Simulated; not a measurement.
```yaml
crystal:
  lattice:
    - [4.16939, 0.00000, 0.00000]
    - [-2.08469, 3.61080, 0.00000]
    - [0.00000, 0.00000, 6.99223]
  atoms:
    - { symbol: Zn, position: [0.00000, 0.00000, 0.00585] }
    - { symbol: Cd, position: [0.33333, 0.66667, 0.49912] }
    - { symbol: S, position: [0.33333, 0.66667, 0.89114] }
    - { symbol: S, position: [0.00000, 0.00000, 0.35589] }
```

Space group P3m1; a structure from a database of computed crystals, not necessarily the ambient phase; changed on purpose from its base cell (strained, and its atoms moved where the space group lets them); computed pressure about −8 GPa in this cell.

Theory: DFT PBEsol, scalar-relativistic, plane waves, PAW.

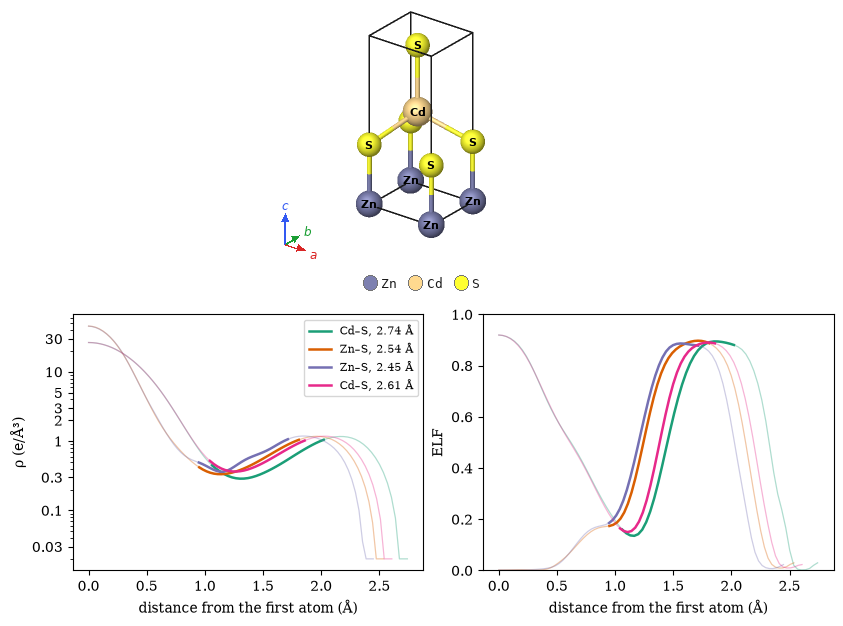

ZnCdS2. Valence electron density and ELF along straight lines between neighbouring atoms. Thin, pale parts lie inside the atomic spheres. The structure is drawn too.

The density is the valence pseudo-density of a PAW calculation; it isn't the true density close to the nuclei.

What can be read from the curves?

Answer. Cd–S (2.74 Å): ρ at the midpoint is about 0.29 e/Å³; the ELF peaks at about 0.90 in the valence shell of S, 0.9 Å from its nucleus, and drops to about 0.15 between the two atoms.
Zn–S (2.54 Å): the density is about 0.37 e/Å³ at the midpoint; the ELF peaks at about 0.90 in the valence shell of S, 0.8 Å from its nucleus, and is about 0.55 at the midpoint.
Zn–S (2.45 Å): ρ at the midpoint is about 0.4 e/Å³; the ELF peaks at about 0.90 in the valence shell of S, 0.9 Å from its nucleus, and is about 0.55 at the midpoint.
Cd–S (2.61 Å): ρ at the midpoint is about 0.37 e/Å³; the ELF peaks at about 0.90 in the valence shell of S, 0.8 Å from its nucleus, and drops to about 0.15 between the two atoms.

Cost: the PBEsol single point behind this (4 atoms in its input) needed 15 s on one thread (processor not recorded). Launch command: `dft run input.yaml --threads 1 --pin off --max-ram 1331MiB --backend cpu --events-out ev --progress --plain --runs-dir out`. The program was a development build.
